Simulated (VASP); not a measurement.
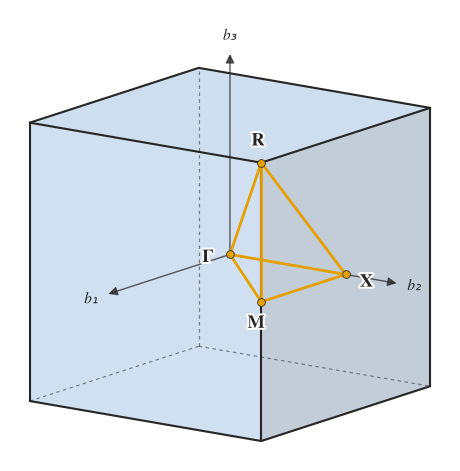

The first Brillouin zone and its special points. Crystal: Ca3PbO, the geometry relaxed with VASP Kohn-Sham DFT of a periodic cell, vdW-DF, VASP PAW PBE potentials, recommended in VASP. All values are computed from the atomic coordinates in the standard setting (tolerance 0.002 Å).

Space group Pm-3m (No. 221); a = 4.917 Å, b = 4.917 Å, c = 4.917 Å, α = 90.00°, β = 90.00°, γ = 90.00°.

Labels and path follow the convention of Hinuma et al. (2017), as computed by seekpath; the arrows show the directions of the reciprocal primitive vectors b₁, b₂, b₃, in which coordinates are given; lengths include the factor 2π.

List the special points with their coordinates and distances from Γ.

Answer.
```
point   k₁   k₂   k₃  length of k (1/Å)
    Γ    0    0    0              0.000
    R  1/2  1/2  1/2              1.107
    M  1/2  1/2    0              0.904
    X    0  1/2    0              0.639
```

What is the zone's volume?

Answer. (2π)³ over the primitive cell's volume of 118.89 Å³: 2.09 Å⁻³.

The vdW-DF cell relaxation behind this (5 atoms in its input) needed 3.3 min of wall time on one MPI rank of Intel Xeon 6975P-C (Granite Rapids). Command: `mpirun -np 1 vasp_std > vasp.out`. The host was shared with other jobs.
